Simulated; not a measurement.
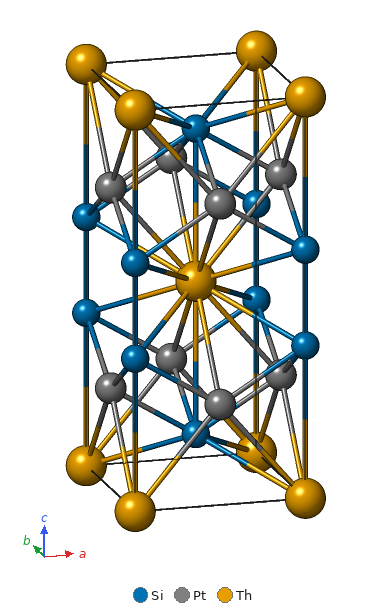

A ball-and-stick rendering, viewed slightly off an axis. The box is the conventional unit cell; atoms on or close to its faces, edges and corners are drawn wherever they repeat.

Edges and angles: a = 4.213 Å, b = 4.213 Å, c = 9.915 Å, α = 90.00°, β = 90.00°, γ = 90.00°.

What composition does the cell have?

Answer. ThSi$_{2}$Pt$_{2}$. The cell holds 2 Th, 4 Si, 4 Pt, counting shared atoms by their share.

Give the crystal system and centring.

Answer. Body-centred tetragonal.

Name the space group.

Answer. I4/mmm (No. 139), with Si on 4e, Pt on 4d and Th on 2a.

Structure type?

Answer. ThCr₂Si₂ type.

What lies around Th?

Answer. Each Th has ten Si and eight Pt (about 3.2 to 3.8 Å to Si, 3.3 Å to Pt). Some metal-metal contacts may not be counted.

Does the bonding give isolated units, chains, sheets or a framework?

Answer. The bonds build a three-dimensional framework.

The cell started as a structure as deposited in the Crystallography Open Database, scaled to 97.8 % of the listed volume. It was relaxed with DFT, PAW plane waves, PBEsol.

The run behind this (5 atoms in its input) took 41 s (wall time) on 2 threads of Arm Neoverse V2, with a peak memory of 0.47 GiB. The command was `dft run input.yaml --threads 2 --pin off --max-ram 2560MiB --backend cpu --events-out ev --progress --plain --runs-dir out`. The host was shared, and the program was a development build.
